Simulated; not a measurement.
The coordinates of a crystal:

```
CELL_PARAMETERS angstrom
5.30563 0.00000 0.00000
0.00000 3.46332 0.00000
0.00000 0.00000 5.85283
ATOMIC_POSITIONS crystal
Si 0.31630 0.75000 0.08102
Si 0.18370 0.25000 0.58102
Si 0.81630 0.75000 0.41898
Si 0.68370 0.25000 0.91898
Ni 0.00401 0.25000 0.19400
Ni 0.49599 0.75000 0.69400
Ni 0.50401 0.25000 0.30600
Ni 0.99599 0.75000 0.80600
```

**Say what kind of structure these coordinates give.**

Its composition is SiNi. The atoms follow space group Pnma (No. 62); the Bravais lattice is primitive orthorhombic. One cell contains 4 Si, 4 Ni, 8 atoms in all. The coordination shell of Si holds six Ni at 2.34 to 2.49 Å. The neighbours of Ni are six Si at 2.34 to 2.49 Å. The bonds build a three-dimensional framework.

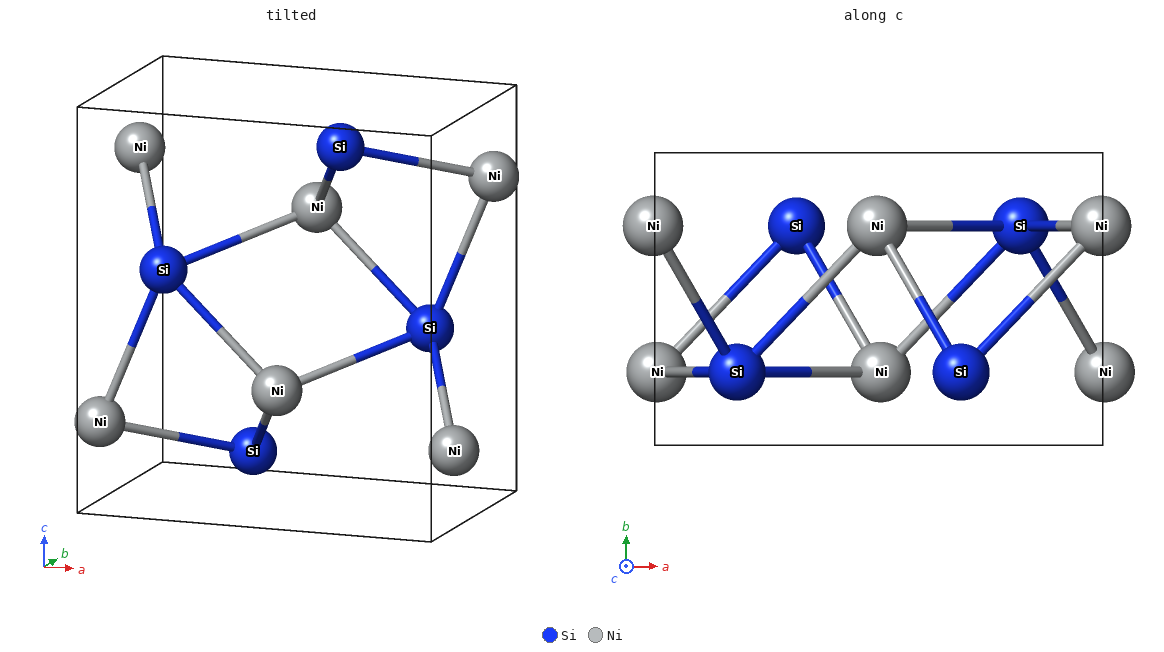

The figure gives a ball-and-stick picture of the atoms, viewed slightly off an axis and along the c axis. The lines enclose the conventional unit cell; boundary atoms appear with their images. Colours: silicon blue, nickel light grey.

The model was built from a structure based on an entry of the Crystallography Open Database. It was relaxed at fixed volume with DFT PBE, scalar-relativistic, plane waves, PAW.

At this level of theory the cell isn't at rest (stretched, at -13 GPa), so its distances can differ from those at equilibrium, the more so the softer the solid.

Timing: the PBE fixed-volume relaxation behind this (8 atoms in its input) took 86 s (wall time) on 2 threads of Intel Xeon Platinum 8488C (Sapphire Rapids), with a peak memory of 0.8 GiB. The command was `dft run input.yaml --threads 2 --pin off --max-ram 5120MiB --backend cpu --events-out ev --progress --plain --runs-dir out`. The host was shared, and the program was a development build.
